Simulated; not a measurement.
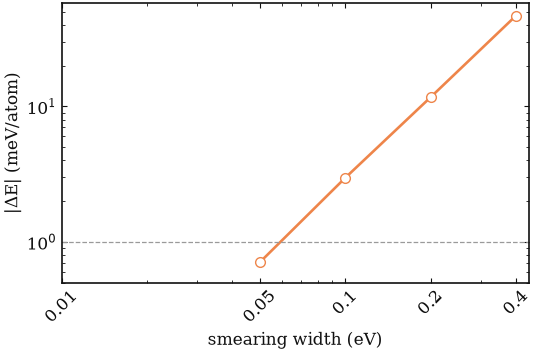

Scan of the smearing width.
- system: FeCo3 (P4/mmm, 4 atoms in the cell)
- method: DFT PBEsol, scalar-relativistic, plane waves, PAW; cutoff 420 eV, 8×8×3 k-mesh, collinear spins, Gaussian smearing
ΔE is the free energy less its value at the smallest setting, 0.01 eV.
Dashed lines or grey bands mark the tolerance: 1 meV/atom.
On logarithmic panels, open markers lie below the reference value and filled ones above.
The atoms sit off their equilibrium sites.

What is enough for the free energy to 1 meV/atom?

The free energy is within 1 meV/atom of the smallest setting's value from 0.05 eV down. It is off by 47 meV/atom at 0.4 eV, 12 meV/atom at 0.2 eV and 3 meV/atom at 0.1 eV (always below it). The free energy falls with the width because it holds the −TS term of the fractional occupations.

Run times: 5 timed runs behind this (PBEsol single point; inputs of 4 atoms) took 7.5 to 13 s of wall time each (median 9.7 s), on one thread of Intel Xeon 6975P-C (Granite Rapids). The hosts were shared, and the program was a development build.
